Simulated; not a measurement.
PbO: several calculations on one system

**1. A change**

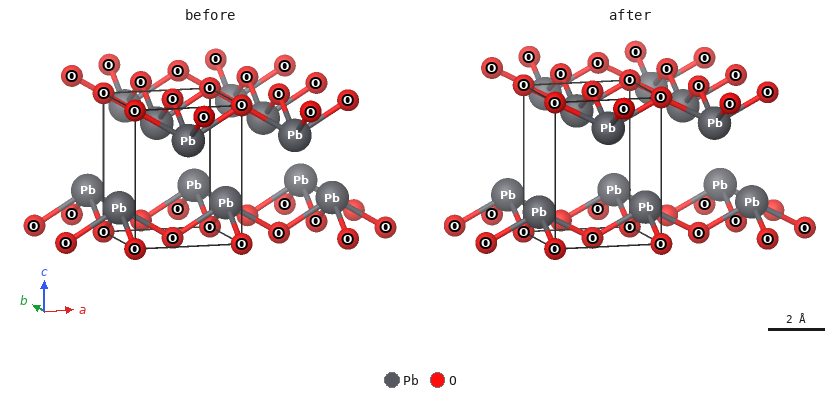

Left: a symmetric starting cell of PbO. Right: the same structure after one change, at the same scale. A ball-and-stick model of the cell of the calculation, repeated 2 × 2 × 1 with one cell outlined, seen slightly off an axis.

The calculation used an electronic-structure code, DFT PBEsol, scalar-relativistic, plane waves, PAW. Settings: plane-wave cutoff 420 eV; k-point mesh 8 × 8 × 6; occupations gaussian; smearing width 0.02 eV; no spin polarisation.

What was changed?

Answer. The cell is strained by +5.8 % along c and −0.2 % across it (volume +5.3 %) and the Pb atoms are displaced by 0.22 Å relative to the cell. No relaxation follows. The starting cell wasn't computed here and needn't be at equilibrium, so the pressure needn't be due to the change alone.

And its effect?

Answer. The pressure is 10.8 GPa (not all of it need come from the change, since the unchanged cell can be under pressure at this level too). The principal stresses (compression positive) are 10.4 GPa along c and 11.0 GPa across it. The largest forces, 3 eV/Å, act on 2 Pb atoms of the calculation's cell. The forces point straight back along the displacements (cosine −1.00). Among the bonded contacts that change: O–Pb 2.311 → 2.232 Å. The space group stays P4/nmm (No. 129).

**2. A change**

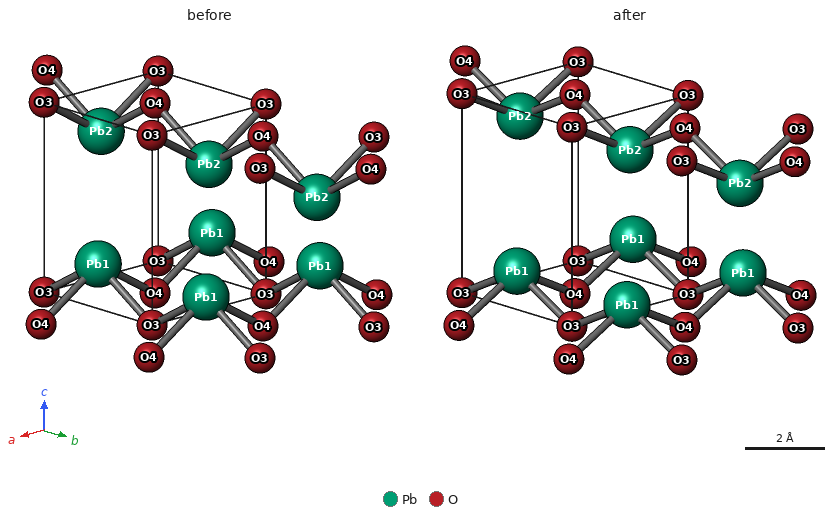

Left: a symmetric starting cell of PbO. Right: the same structure after one change, at the same scale. A ball-and-stick model of the cell of the calculation, repeated 1 × 2 × 1 with one cell outlined, seen from a free direction.

All numbers below come from DFT PBEsol, scalar-relativistic, plane waves, PAW. Settings: plane-wave cutoff 420 eV; k-point mesh 8 × 8 × 6; occupations gaussian; smearing width 0.02 eV; no spin polarisation.

What was changed?

The cell is strained by +4.9 % along c and +1.9 % across it (volume +8.9 %) and the Pb atoms are displaced by 0.22 Å relative to the cell: Pb1 0.22 Å along −c. No relaxation follows. The starting cell wasn't computed here and needn't be at equilibrium, so the pressure needn't be due to the change alone.

How do the computed properties respond?

Among the bonded contacts that change: O–Pb 2.311 → 2.265 Å. The space group stays P4/nmm (No. 129). The pressure is 6.7 GPa (not all of it need come from the change, since the unchanged cell can be under pressure at this level too). The principal stresses (compression positive) are 7.4 GPa along c and 6.3 GPa across it. The largest forces, 2.3 eV/Å, act on Pb1 and Pb2; on Pb1 it points along +c. The forces point straight back along the displacements (cosine −1.00).

**3. Distortion**

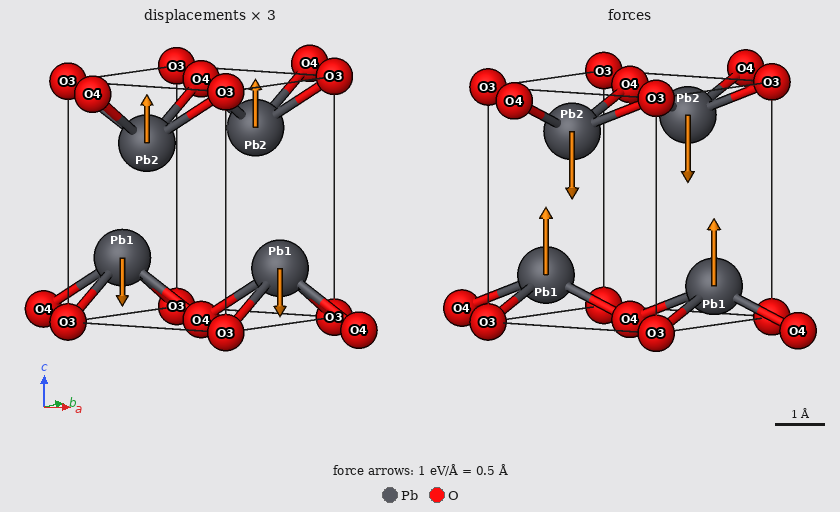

Left: a symmetric starting cell of PbO, with orange arrows for the displacements applied to it (without the part that the change of the cell carries along). Right: the displaced structure with the computed forces. Besides, the cell is strained by −2.4 % along c and +6.6 % across it (volume +10.9 %). A ball-and-stick model of the cell of the calculation, seen from a free direction.

All numbers below come from DFT PBEsol, scalar-relativistic, plane waves, PAW. Settings: plane-wave cutoff 420 eV; k-point mesh 8 × 8 × 6; occupations gaussian; smearing width 0.02 eV; no spin polarisation.

> How do the forces relate to the distortion?

The Pb atoms are displaced by 0.35 Å relative to the cell: Pb1 0.35 Å along −c. No relaxation follows. The starting cell wasn't computed here and needn't be at equilibrium, so the pressure needn't be due to the change alone. Near-neighbour distances before and after: O–Pb 2.311 → 2.267 Å. The space group stays P4/nmm (No. 129). The pressure is 9.3 GPa (not all of it need come from the change, since the unchanged cell can be under pressure at this level too). The principal stresses (compression positive) are 7.1 GPa along c and 10.3 GPa across it. The largest forces, 2.9 eV/Å, act on Pb1 and Pb2; on Pb1 it points along +c. The forces point straight back along the displacements (cosine −1.00).

Run times: 3 timed runs behind this (PBEsol single point; inputs of 4 atoms) took 3.3 to 4.2 s of wall time each, on one thread (processor not recorded). The program was a development build.
